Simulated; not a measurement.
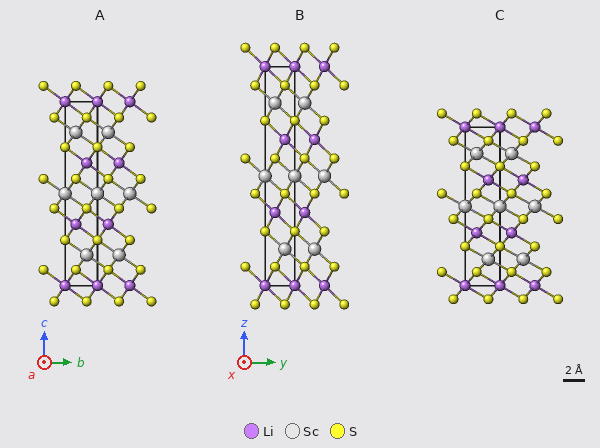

Solid LiScS$_{2}$ (R-3m): the ratio of the cell's length along z to its lengths across, counted as 1 for the reference, is changed at fixed volume (a c/a path), with the atoms kept at their fractional coordinates. x, y and z are the Cartesian axes of the input. Style: ball-and-stick. Shown: the conventional cell (3 times the calculation's cell), repeated 2 × 2 × 1 with one cell outlined, along the a axis. Lengths and directions refer to the drawn axes.

Level of theory: DFT LDA, scalar-relativistic, plane waves, PAW. Set-up: plane-wave cutoff 420 eV; k-point mesh 9 × 9 × 9; occupations gaussian; smearing width 0.05 eV; no spin polarisation. Energies (free energies at the smearing named) are counted from the cell as listed in its source, which wasn't relaxed.

Question: Order these geometries by energy, lowest first.

Answer: Lowest first: A (the relative ratio 1.00, 0.0 meV/atom), C (the relative ratio 0.80, 137.2 meV/atom), B (the relative ratio 1.30, 251.1 meV/atom). Over the whole scan: the lowest computed point lies at the relative ratio 1.00 (0.0 meV/atom). The end points stand at 137.2 meV/atom (0.80) and 251.1 meV/atom (1.30). The unrelaxed reference is under a pressure of −4.7 GPa. The distortion keeps the space group R-3m. At the relative ratio 1.30 the cell of the drawing goes a 3.691 → 3.382 Å, b 3.691 → 3.382 Å, c 18.147 → 21.615 Å. The band gap on the mesh, 1.36 eV in the reference, closes at 1.30.

Timing: 9 of the runs behind this (LDA single point; inputs of 4 atoms) took 4.5 to 6.2 s of wall time each (median 4.7 s), on one thread (processor not recorded). The program was a development build.
